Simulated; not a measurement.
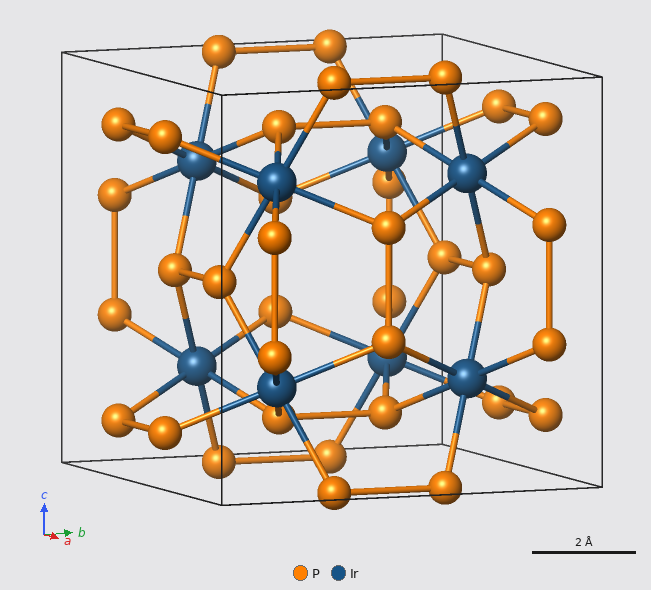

Ball-and-stick drawing of the structure, looking slightly off an axis. The box is the conventional unit cell; atoms on or close to its faces, edges and corners are drawn wherever they repeat.

P3Ir, space group Im-3 (No. 204), a = 8.043 Å, b = 8.043 Å, c = 8.043 Å, α = 90.00°, β = 90.00°, γ = 90.00°. Its origin is a structure listed in the Materials Project. Earlier steps of the study may have refined or changed the cell and positions. The program was used for an electronic-structure calculation on it.

This one geometry was computed with an electronic-structure code (DFT, plane waves, PAW) at four levels of theory: r2SCAN, HSE06, PBE with spin-orbit coupling and PBE. It was relaxed beforehand with r2SCAN.

### Which level gives the highest pressure at this volume, and what does that say about its equilibrium volume?

Highest: PBE with spin-orbit coupling (2.4 GPa) and PBE (2.4 GPa), which points to the largest equilibrium volume. Lowest, with the smallest volume: HSE06 (-2.6 GPa). Levels within 0.5 GPa of each other can't be told apart.

### How does the band gap change with the level of theory?

PBE: a gap of 0.12 eV, indirect; PBE with spin-orbit coupling: a gap of 0.18 eV, indirect; r2SCAN: a gap of 0.30 eV, indirect; HSE06: a gap of 0.72 eV, indirect.

### Collect the results in a table.

| level | cutoff (eV) | k-mesh of the run's cell | gap (eV) | pressure (GPa) |
| --- | --- | --- | --- | --- |
| r2SCAN | 500 | 4×4×4 | 0.30 | 0.0 |
| HSE06 | 420 | 4×4×4 | 0.72 | -2.6 |
| PBE with spin-orbit coupling | 420 | 4×4×4 | 0.18 | 2.4 |
| PBE | 420 | 4×4×4 | 0.12 | 2.4 |

Gaps are taken on the k-mesh or band path of each run.

Timing: 4 timed runs behind this (inputs of 16 atoms) took 17 s to 2.7 min of wall time each, on one NVIDIA H100 GPU, with 2 threads of AMD EPYC 7R13 (Zen 3). For example: r2SCAN single point, 17 s; PBE band structure, 25 s; HSE06 single point, 2.7 min. Each time covers all that its run computed. The hosts were shared, so the times are rough. The program was a development build.
